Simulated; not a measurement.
The compound is SrLiH₃ (space group Pm-3m, No. 221), taken as the input geometry of an electronic-structure calculation (not necessarily at equilibrium).

```xyz
5
Lattice="4.6308 0.0000 0.0000 0.0000 4.6308 0.0000 0.0000 0.0000 4.6308" Properties=species:S:1:pos:R:3 pbc="T T T"
Li    0.0000    0.0000    0.0000
Sr    2.3154    2.3154    2.3154
H     0.0000    2.3154    2.3154
H     2.3154    0.0000    2.3154
H     2.3154    2.3154    0.0000
```

Bonds are taken as H–Sr below 2.6 Å. The graph is simplified in the usual way: terminal and isolated atoms are pruned, two-connected atoms become edges.

What net does this leave?

The result is a uninodal 6-connected, three-periodic net: Sr is a 6-connected node. H becomes part of the edges. Li drops out. It is the pcu net, known from NaCl, ReO3 and the B-X framework of perovskite. It is a single net, without interpenetration.

```csv
node,links,point symbol,coordination sequence
Sr,6,4¹²·6³,6 18 38 66
```

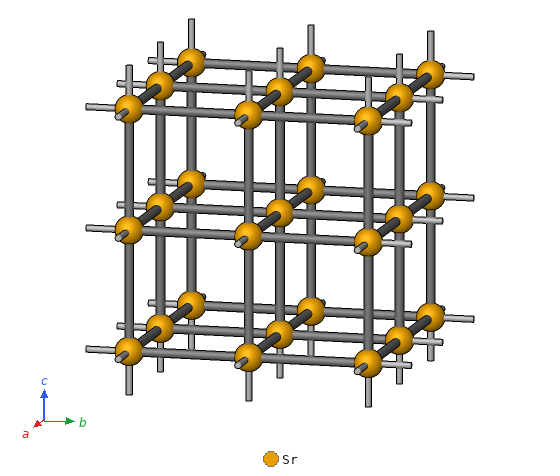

Nodes are coloured by topological kind. Short stubs are edges that leave the cut-out.

Time and hardware: the PBE single point behind this (5 atoms in its input) took 1.7 s of wall time on one thread (processor not recorded). Launch command: `dft run input.yaml --threads 1 --pin off --max-ram 1228MiB --backend cpu --events-out ev --progress --plain --runs-dir out`. The program was a development build.
